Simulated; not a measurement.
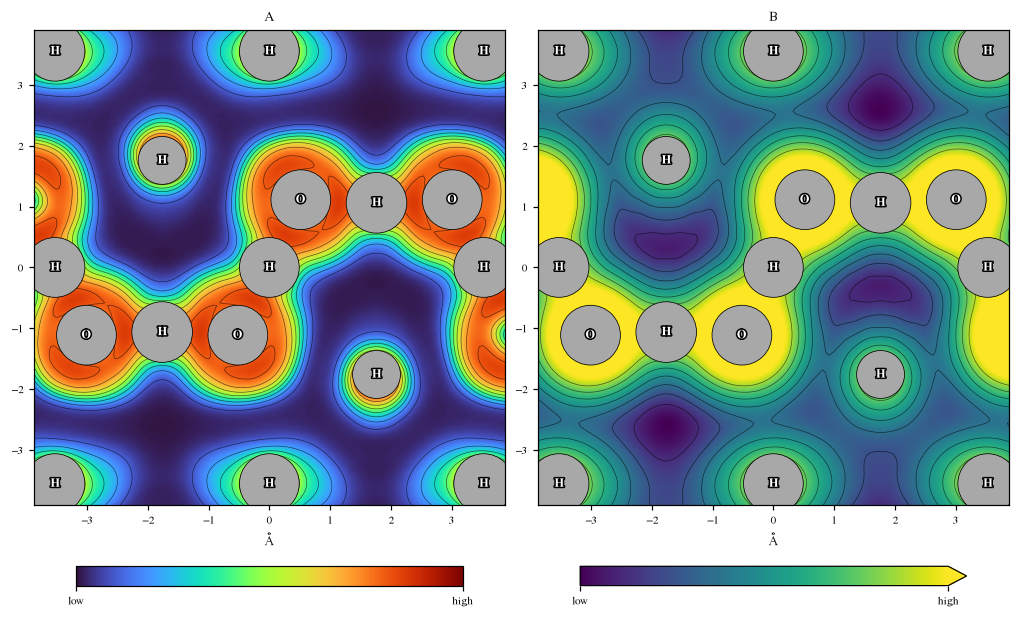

AlH3O3: 2 fields on the (101̄) plane of the conventional cell, with unlabelled colour scales. Grey discs cover the atomic cores.

Space group Pnma; a cell that goes back to a database of computed crystals (as listed there, or changed since), not necessarily the ambient phase.

The calculation used an electronic-structure code, DFT, PBE, plane-wave PAW, default files, scalar-relativistic.

Match the panels to the quantities (electron localisation function and valence pseudo-density).

Panel A: electron localisation function. Panel B: valence pseudo-density.

The run behind this (28 atoms in its input) took 68 s of wall time on one thread of Arm Neoverse V2. The host was shared with other jobs. The program was a development build.
